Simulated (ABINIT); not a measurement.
# ScAl3 (Pm-3m) in ABINIT: a series of runs

The runs below take ScAl3 through equation of state, band structure, with RPBE, PBE+D2, PBEsol.

Program: ABINIT 10.8.3 (patched build). These are calculated values, not measurements. Logs are shortened: lines on timing, memory, paths and dates and some standing lists are left out, and cuts for length are marked. The log counts tension as positive stress, the text compression.

**What was measured.**

From “A Combined Experimental and First-Principles Based Assessment of Finite-Temperature Thermodynamic Properties of Intermetallic Al3Sc”, 2021, pmc:8067998, for a bulk crystal of ScAl3 at 298 K: bulk modulus 91.5 ± 1.1 GPa.

The runs below are set against these values where they give the same quantity.

### Step 1. The crystal as given

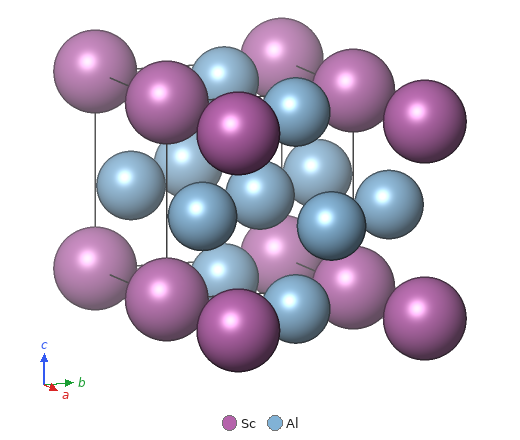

The structure, seen slightly off an axis (scandium pink, aluminium light blue).

The cell is a database's computed one.

### Step 2. Equation of state, RPBE

Contents of run.abi:

```
ndtset 7
getwfk -1
scalecart1 3*0.9795861087
scalecart2 3*0.9864848297
scalecart3 3*0.9932883884
scalecart4 3*1.0000000000
scalecart5 3*1.0066227096
scalecart6 3*1.0131594038
scalecart7 3*1.0196128224

pp_dirpath "./"
pseudos "Sc.GGA_PBE-JTH.xml, Al.GGA_PBE-JTH.xml"

acell 4.08780657 4.08780657 4.08780657 Angstrom
rprim
     1.0000000000     0.0000000000     0.0000000000
     0.0000000000     1.0000000000     0.0000000000
     0.0000000000     0.0000000000     1.0000000000
ntypat 2
znucl 21 13
natom 4
typat 1 2 2 2
xred
     0.0000000000     0.0000000000     0.0000000000
     0.5000000000     0.5000000000     0.0000000000
     0.0000000000     0.5000000000     0.5000000000
     0.5000000000     0.0000000000     0.5000000000

ecut 20.0
pawecutdg 40.0

kptopt 1
ngkpt 7 7 7
nshiftk 1
shiftk 0.0 0.0 0.0

ixc 15

nband 14
occopt 3
tsmear 0.05 eV

nstep 100
tolvrs 1.0e-9

iomode 3
prtwf 1
prtden 0
prteig 0
prtebands 0
enunit 1
```

Potentials or basis: JTH PAW PBE v2.0.

On the command line:

```bash
abinit run.abi > log 2>&1
```

run.abo:

```text
.Version 10.8.3 of ABINIT
 DATASET    1 : space group Pm -3 m (#221); Bravais cP (primitive cubic)
================================================================================
 Values of the parameters that define the memory need for DATASET  1.
     intxc =       0    ionmov =       0      iscf =      17    lmnmax =      18
     lnmax =       6     mgfft =      32  mpssoang =       3    mqgrid =    3001
     natom =       4  nloc_mem =       2    nspden =       1   nspinor =       1
    nsppol =       1      nsym =      48    n1xccc =       1    ntypat =       2
    occopt =       3   xclevel =       2
       mpw =        1870          nfft =       32768          nkpt =          20
 PAW method is used; the additional fine FFT grid is defined by:
   mgfftf=        45    nfftf =     91125
================================================================================
================================================================================
[... 71 lines left out ...]
 DATASET    7 : space group Pm -3 m (#221); Bravais cP (primitive cubic)
================================================================================
 Values of the parameters that define the memory need for DATASET  7.
     intxc =       0    ionmov =       0      iscf =      17    lmnmax =      18
     lnmax =       6     mgfft =      32  mpssoang =       3    mqgrid =    3001
     natom =       4  nloc_mem =       2    nspden =       1   nspinor =       1
    nsppol =       1      nsym =      48    n1xccc =       1    ntypat =       2
    occopt =       3   xclevel =       2
       mpw =        2099          nfft =       32768          nkpt =          20
 PAW method is used; the additional fine FFT grid is defined by:
   mgfftf=        48    nfftf =    110592
================================================================================
================================================================================

--------------------------------------------------------------------------------
------------- Echo of variables that govern the present computation ------------
--------------------------------------------------------------------------------
 -outvars: echo values of preprocessed input variables --------
            acell      7.7248348730E+00  7.7248348730E+00  7.7248348730E+00 Bohr
              amu      4.49559100E+01  2.69815390E+01
             ecut      2.00000000E+01 Hartree
           enunit           1
           getwfk          -1
              ixc          15
           jdtset        1    2    3    4    5    6    7
         kptrlatt        7    0    0      0    7    0      0    0    7
          kptrlen1     5.29699865E+01
          kptrlen2     5.33430269E+01
          kptrlen3     5.37109215E+01
          kptrlen4     5.40738441E+01
          kptrlen5     5.44319595E+01
          kptrlen6     5.47854237E+01
          kptrlen7     5.51343848E+01
            natom           4
            nband          14
           ndtset           7
[... 155 lines left out ...]
- pspini: atom type   1  psp file is ./Sc.GGA_PBE-JTH.xml
 Pseudopotential format is: paw10
 basis_size (lnmax)=  6 (lmn_size= 18), orbitals=   0   0   1   1   2   2
 Spheres core radius: rc_sph= 2.41050872
 Shapefunction is BESSEL type: shapef(r,l)=aa(1,l)*jl(q(1,l)*r)+aa(2,l)*jl(q(2,l)*r)
 Radius for shape functions =  2.10063212
 Compensation charge density is not taken into account in XC energy/potential

- pspini: atom type   2  psp file is ./Al.GGA_PBE-JTH.xml
 Pseudopotential format is: paw10
 basis_size (lnmax)=  4 (lmn_size=  8), orbitals=   0   0   1   1
 Spheres core radius: rc_sph= 1.90363307
 Shapefunction is SIN type: shapef(r)=[sin(pi*r/rshp)/(pi*r/rshp)]**2
 Radius for shape functions =  1.60786206
 Compensation charge density is not taken into account in XC energy/potential

   9.45826179E+01                                ecore*ucvol(ha*bohr**3)
--------------------------------------------------------------------------------

================================================================================

--- !BeginCycle
iteration_state: {dtset: 1, }
solver: {iscf: 17, nstep: 100, nline: 4, wfoptalg: 10, }
tolerances: {tolvrs: 1.00E-09, }
...
[... 1325 lines left out ...]
-Cartesian components of stress tensor (GPa)         [Pressure= -2.0767E+00 GPa]
- sigma(1 1)=  2.07668823E+00  sigma(3 2)=  0.00000000E+00
- sigma(2 2)=  2.07668823E+00  sigma(3 1)=  0.00000000E+00
- sigma(3 3)=  2.07668823E+00  sigma(2 1)=  0.00000000E+00

== END DATASET(S) ==============================================================
================================================================================

 -outvars: echo values of variables after computation  --------
            acell      7.7248348730E+00  7.7248348730E+00  7.7248348730E+00 Bohr
           etotal1    -5.3323631335E+01
           etotal2    -5.3326253669E+01
           etotal3    -5.3328144664E+01
           etotal4    -5.3329371313E+01
           etotal5    -5.3329996433E+01
           etotal6    -5.3330076982E+01
           etotal7    -5.3329664189E+01
            fcart1    -0.0000000000E+00 -0.0000000000E+00 -0.0000000000E+00
                      -0.0000000000E+00 -0.0000000000E+00 -0.0000000000E+00
                      -0.0000000000E+00 -0.0000000000E+00 -0.0000000000E+00
                      -0.0000000000E+00 -0.0000000000E+00 -0.0000000000E+00
            fcart2    -0.0000000000E+00 -0.0000000000E+00 -0.0000000000E+00
                      -0.0000000000E+00 -0.0000000000E+00 -0.0000000000E+00
                      -0.0000000000E+00 -0.0000000000E+00 -0.0000000000E+00
                      -0.0000000000E+00 -0.0000000000E+00 -0.0000000000E+00
            fcart3    -0.0000000000E+00 -0.0000000000E+00 -0.0000000000E+00
                      -0.0000000000E+00 -0.0000000000E+00 -0.0000000000E+00
[... 66 lines left out ...]
                       2.0439032850E+00  2.0439032850E+00  0.0000000000E+00
                       0.0000000000E+00  2.0439032850E+00  2.0439032850E+00
                       2.0439032850E+00  0.0000000000E+00  2.0439032850E+00
           xangst5     0.0000000000E+00  0.0000000000E+00  0.0000000000E+00
                       2.0574394629E+00  2.0574394629E+00  0.0000000000E+00
                       0.0000000000E+00  2.0574394629E+00  2.0574394629E+00
                       2.0574394629E+00  0.0000000000E+00  2.0574394629E+00
           xangst6     0.0000000000E+00  0.0000000000E+00  0.0000000000E+00
                       2.0707998337E+00  2.0707998337E+00  0.0000000000E+00
                       0.0000000000E+00  2.0707998337E+00  2.0707998337E+00
                       2.0707998337E+00  0.0000000000E+00  2.0707998337E+00
           xangst7     0.0000000000E+00  0.0000000000E+00  0.0000000000E+00
                       2.0839899971E+00  2.0839899971E+00  0.0000000000E+00
                       0.0000000000E+00  2.0839899971E+00  2.0839899971E+00
                       2.0839899971E+00  0.0000000000E+00  2.0839899971E+00
             xred      0.0000000000E+00  0.0000000000E+00  0.0000000000E+00
                       5.0000000000E-01  5.0000000000E-01  0.0000000000E+00
                       0.0000000000E+00  5.0000000000E-01  5.0000000000E-01
                       5.0000000000E-01  0.0000000000E+00  5.0000000000E-01
 Calculation completed.
```

Run time: 1.9 min. Hardware: 1 thread of Arm Neoverse V1, shared host; peak memory 0.16 GiB.

Results:

| Item | Value |
| --- | --- |
| Equilibrium volume | 17.64 Å³/atom |
| Bulk modulus | 84 GPa |
| Pressure derivative of the bulk modulus | 4.0 |

Energy against volume, from the lowest point:
```
volume (Å³/atom)  energy (meV/atom)
          16.052              43.85
          16.394              26.01
          16.735              13.15
          17.077               4.80
          17.419               0.55
          17.760               0.00
          18.102               2.81
```

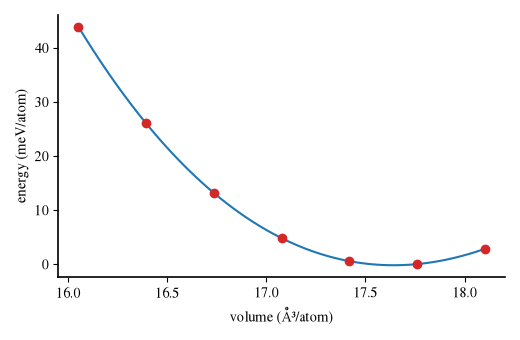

The points and the Birch-Murnaghan fit.

Caveat: pressures at fixed basis lie under the slope of the energies; the PAW data sets were made with another functional, which shifts forces and pressure a little.

### Step 3. Equation of state, PBE+D2

Edit run.abi of step 2 so:

```diff
@@ -1 +1,2 @@
+# Datasets: one volume each
 ndtset 7
@@ -10,2 +11,3 @@
 
+# Pseudopotentials
 pp_dirpath "./"
@@ -13,2 +15,3 @@
 
+# Structure
 acell 4.08780657 4.08780657 4.08780657 Angstrom
@@ -28,5 +31,7 @@
 
-ecut 20.0
+# Plane-wave basis
+ecut 544.227725 eV
 pawecutdg 40.0
 
+# k points
 kptopt 1
@@ -36,8 +41,12 @@
 
-ixc 15
+# Exchange and correlation
+ixc 11
+vdw_xc 5
 
+# Bands and occupations
 nband 14
 occopt 3
-tsmear 0.05 eV
+tsmear 0.00183747
 
+# SCF cycle
 nstep 100
@@ -45,2 +54,3 @@
 
+# Output
 iomode 3
@@ -50,2 +60 @@
 prtebands 0
-enunit 1
```

Potentials or basis: JTH PAW PBE v2.0.

On the command line:

```bash
abinit run.abi > log 2>&1
```

It took 1.9 min on 1 thread of Arm Neoverse V1, shared host; peak memory 0.16 GiB.

It converged, with:

- Equilibrium volume: 17.21 Å³/atom
- Bulk modulus: 75 GPa
- Pressure derivative of the bulk modulus: 4.3

Energy against volume, from the lowest point:
```csv
volume (Å³/atom),energy (meV/atom)
16.052,20.42
16.394,9.67
16.735,2.99
17.077,0.00
17.419,0.31
17.760,3.60
18.102,9.56
```

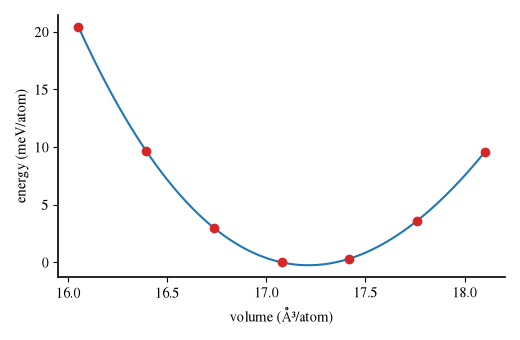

The points and the Birch-Murnaghan fit.

Caveat: pressures at fixed basis lie under the slope of the energies.

[end of part 1 of 2]
